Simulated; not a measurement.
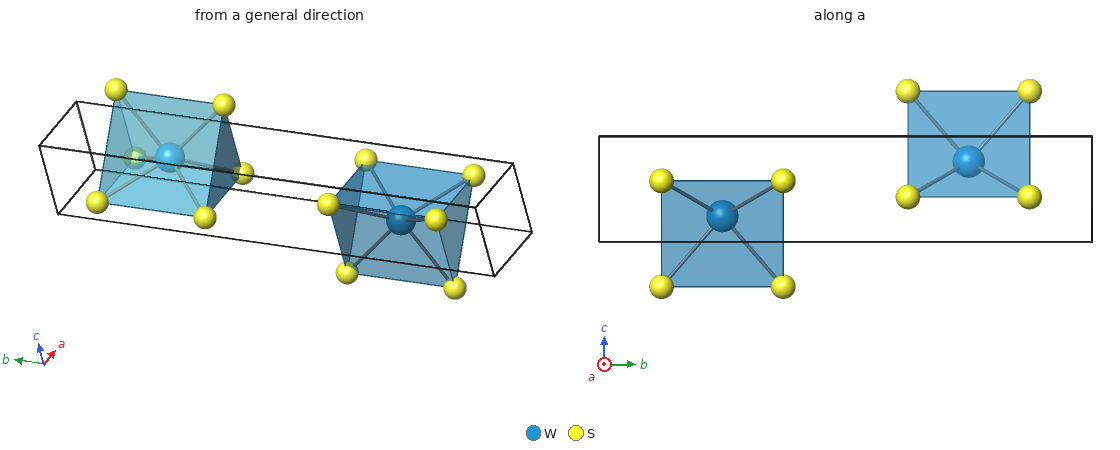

This polyhedral model is shown from a general direction and along the a axis. Atoms at the boundary of the conventional unit cell (the box) are drawn once for each face, edge or corner they touch. Some neighbours outside the box are added.

Connected in the drawing: S–W up to 3.02 Å (cut-off distances).

The composition is WS2.

What is W bonded to?

Six S in a trigonal prismatic arrangement. Not all metal-metal contacts are counted.

Is the bonded network molecular, chain-like, layered or three-dimensional?

The bonds build WS2 layers parallel to (010).

What are the polyhedra, and do they share corners, edges or faces?

The polyhedra are WS6 trigonal prisms; they share edges.

The model was built from a structure as deposited in the Crystallography Open Database. The cell was then strained or its atoms displaced on purpose. The program was used for an electronic-structure calculation on it.

Run time: the PBEsol single point behind this (6 atoms in its input) took 8.8 s of wall time on 2 threads of Intel Xeon Platinum 8488C (Sapphire Rapids), with a peak memory of 0.7 GiB. The host was shared, and the program was a development build.
